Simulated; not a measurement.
The coordinates of a crystal:

```cif
data_structure
_symmetry_space_group_name_H-M 'P 2/c'
_symmetry_Int_Tables_number 13
_cell_length_a 2.6106
_cell_length_b 14.4770
_cell_length_c 3.6133
_cell_angle_alpha 90.000
_cell_angle_beta 111.177
_cell_angle_gamma 90.000
_cell_volume 127.34
loop_
_atom_site_label
_atom_site_type_symbol
_atom_site_symmetry_multiplicity
_atom_site_Wyckoff_symbol
_atom_site_fract_x
_atom_site_fract_y
_atom_site_fract_z
_atom_site_occupancy
Si1 Si 2 f 0.50000 0.59272 0.25000 1
Si2 Si 2 e 0.00000 0.29091 0.25000 1
Si3 Si 2 f 0.50000 0.05818 0.25000 1
Si4 Si 2 e 0.00000 0.82545 0.25000 1
```

What would you see if this were drawn?

The element is silicon. The symmetry is that of P2/c (No. 13), on a primitive monoclinic lattice. The cell holds eight atoms. Neighbours within bonding distance: Si 2 to 4 (mean 3.5).

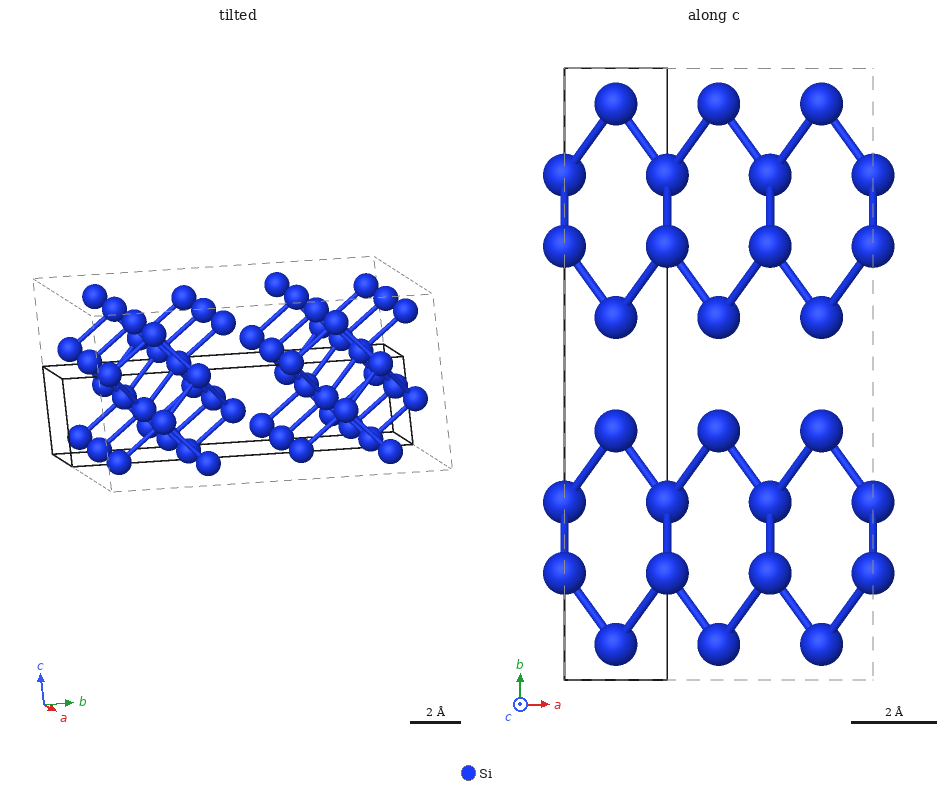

The figure gives a ball-and-stick picture of the atoms, viewed slightly off an axis and along the c axis. The solid frame is a single conventional unit cell within a 3×1×2 block. Colours: silicon blue.

Provenance: a structure listed in the Materials Project. The crystal was then opened or pressed together across a cut. A calculation with the program used it as input.

Cost: the LDA single point behind this (8 atoms in its input) took 1.9 min of wall time on 2 threads of Intel Xeon at 2.5 GHz (Skylake/Cascade Lake), with a peak memory of 1.5 GiB. The command was `dft run input.yaml --threads 2 --pin off --max-ram 5120MiB --backend cpu --events-out ev --progress --plain --runs-dir out`. The host was shared with other jobs. The program was a development build.
